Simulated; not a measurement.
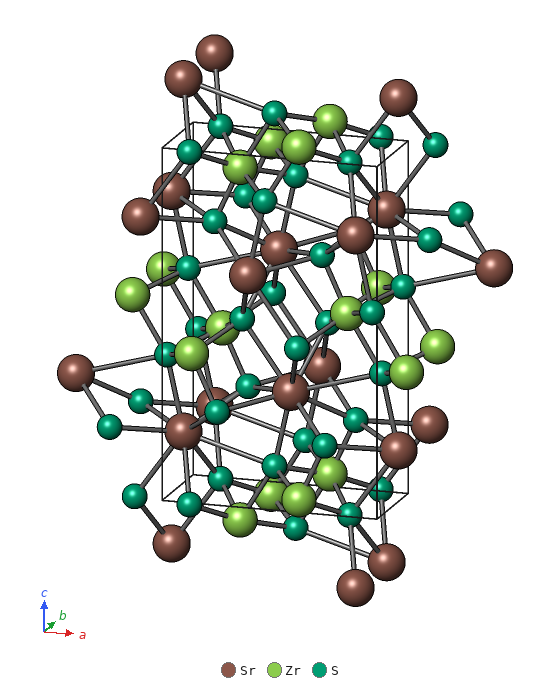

The crystal in a ball-and-stick representation, seen slightly off an axis. The edges of the conventional unit cell are marked. Atoms just outside the outline that bond to atoms inside are added.

SrZrS3, space group Pnma (No. 62), a = 8.624 Å, b = 3.838 Å, c = 13.966 Å, α = 90.00°, β = 90.00°, γ = 90.00°. The structure was taken from a structure listed in the Materials Project. Earlier steps of the study may have refined or changed the cell and positions. It went into a calculation with the program.

This one geometry was computed with an electronic-structure code (DFT, plane waves, PAW) at five levels of theory: PBE, PBE with spin-orbit coupling, HSE06, r2SCAN and PBE0. It was relaxed beforehand with r2SCAN.

Q: How does the band gap change with the level of theory?

A: PBE with spin-orbit coupling: a gap of 0.59 eV, direct; PBE: a gap of 0.60 eV, direct; r2SCAN: a gap of 0.91 eV, direct; HSE06: a gap of 1.39 eV, direct; PBE0: a gap of 2.07 eV, direct.

Q: Collect the results in a table.

A:
| level | cutoff (eV) | k-mesh of the run's cell | gap (eV) | pressure (GPa) |
| --- | --- | --- | --- | --- |
| PBE | 420 | 4×6×2 | 0.60 | 0.4 |
| PBE with spin-orbit coupling | 420 | 4×6×2 | 0.59 | 0.4 |
| HSE06 | 420 | 2×4×2 | 1.39 | -0.7 |
| r2SCAN | 500 | 4×6×2 | 0.91 | 0.0 |
| PBE0 | 420 | 2×4×2 | 2.07 | -0.7 |

Gaps are taken on the k-mesh, the band path or extra points of each run.

Time and hardware: 5 timed runs behind this (inputs of 20 atoms) needed 8.9 s to 2.3 min of wall time each (median 14 s), on one NVIDIA H100 GPU, with 2 threads of AMD EPYC 7R13 (Zen 3). For example: r2SCAN single point, 8.9 s; PBE band structure, 13 s; HSE06 single point, 2 min; PBE0 single point, 2.3 min. The times give a sense of scale, and aren't a controlled comparison. The hosts were shared, and the program was a development build.
